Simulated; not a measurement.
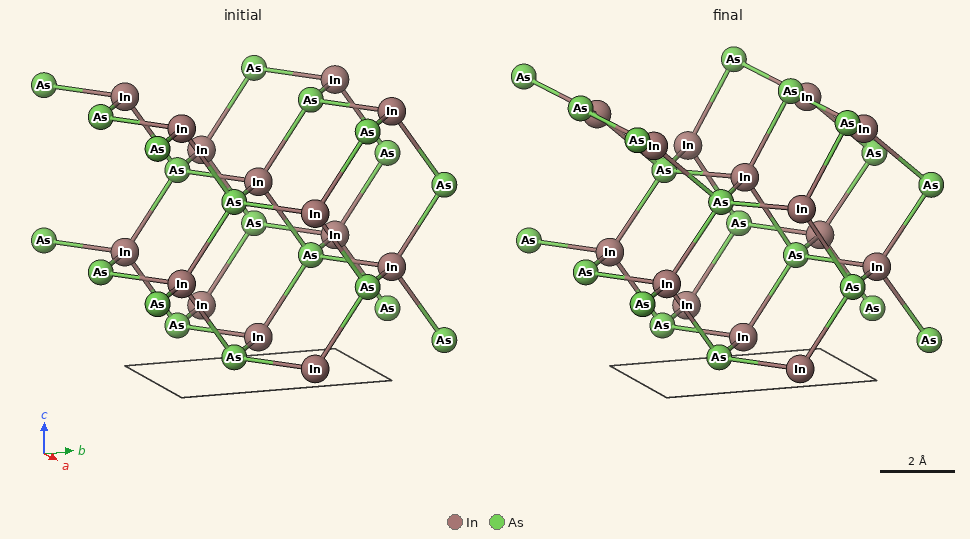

The structure of a slab of composition InAs (cut from the F-43m phase) before (left) and after (right) a constrained relaxation, at one scale.

Style: ball-and-stick. Shown: the cell of the calculation, outlined in the plane, without the vacuum, slightly off an axis.

Case: clean slab, lower half held. The slab is the (1 1 0) face of InAs. 4 atoms are held fixed.

The calculation used DFT PBEsol, scalar-relativistic, plane waves, PAW. (plane-wave cutoff 420 eV; k-point mesh 7 × 5 × 1; occupations gaussian; smearing width 0.1 eV; no spin polarisation; dipole correction; atoms relaxed in a fixed cell; force threshold 0.03 eV/Å; at most 70 steps)

**Describe what moved and what it gained.**

The atom that moves furthest is an In atom (0.59 Å at 40° to the normal (−c side)). Largest moves by element: In 0.59 Å, As 0.29 Å. The lattice vectors keep their values. Some distances before and after: As–In 2.636 → 2.711 Å, As–In 2.636 → 2.593 Å, As–In 2.636 → 2.663 Å, As–In 2.636 → 2.632 Å. Among the angles between lasting bonds that change: In–As–In 109.5° → 91.0°, In–As–In 109.5° → 94.9°, As–In–As 109.5° → 123.4°. After 4 geometry steps the energy has fallen by 0.517 eV per cell of the calculation. Largest force component left free by the constraints: 0.99 eV/Å at the start, 0.017 eV/Å at the end. Cost: 2.6 min on 2 threads of Intel(R) Xeon(R) Platinum 8488C (Sapphire Rapids) (shared host), peak memory 1.1 GiB.
